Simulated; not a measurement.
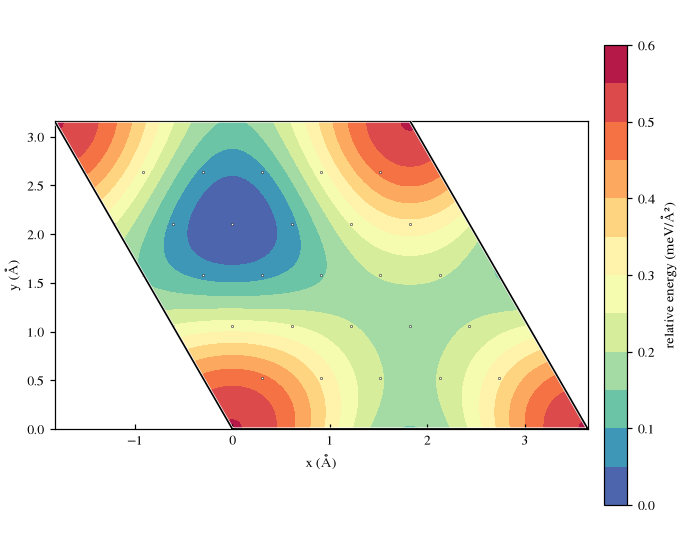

A bilayer of two ZrS₂ sheets (1T type) (6 atoms in the cell). The upper layer of a bilayer is slid over the lower one; relaxed at each slide: nothing; the origin of the map has S4 above S3; the distance between the facing planes is held at 3.84 Å. Places are given modulo a cell vector. The map is drawn in real space over the plane of the slide. The grid has 6 × 6 points; 10 points were computed and 26 follow by symmetry. Energies are in meV/Å², from the lowest grid point. At a held distance the lowest stacking need not be the one that binds best once the distance relaxes. This map comes from DFT PBE+D3(BJ), scalar-relativistic, plane waves, PAW. Settings: cutoff 420 eV, k-mesh 9×9×1, gaussian smearing 0.05 eV, no spin polarisation.

Drawn: filled contours, dots at the grid points, the outline of one cell of the plane. Between grid points the surface is interpolated.

The lowest grid point is at (2/6, 4/6) of the cell vectors. The highest grid point, (0/6, 0/6) of the cell vectors, lies 0.552 meV/Å² above the lowest. Facing atoms of the upper layer at the lowest point: S above S of a deeper plane, the Zr behind them above Zr; at the highest: S above S, the Zr behind them above S.

The scan is repeated with relaxation at each point (the heights of all atoms); all else is set up alike. 

### What does this change do to the map?

The lowest place stays at (2/6, 4/6) of the cell vectors. The span from the lowest to the highest grid point grows from 0.552 to 7.355 meV/Å². In the new map: facing atoms of the upper layer at the lowest point: S above S of a deeper plane, the Zr behind them above Zr; at the highest: S above S, the Zr behind them above S. The relaxed distance between the facing planes is 2.83 Å at the lowest and 3.36 Å at the highest point.

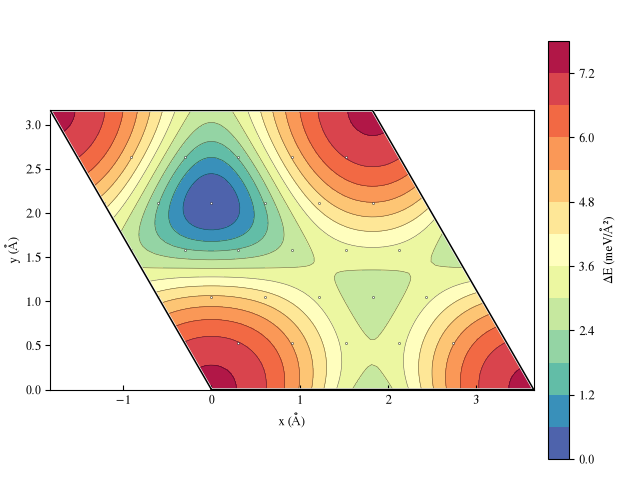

The map after the change, on a colour scale of its own. Drawn: filled contours, dots at the grid points, the outline of one cell of the plane. Between grid points the surface is interpolated.

PAW datasets: the set soft_1.

Cost: of two timed runs behind this (inputs of 6 atoms), the shorter took 4.4 min of wall time and the longer 19 min, on one thread of Arm Neoverse V1 or Intel Xeon Platinum 8259CL (Skylake/Cascade Lake). Launch command: `dft run input.yaml --threads 1 --pin off --max-ram 3072MiB --backend cpu --events-out ev --progress --plain --runs-dir out`. The hosts were shared with other jobs. The program was a development build.
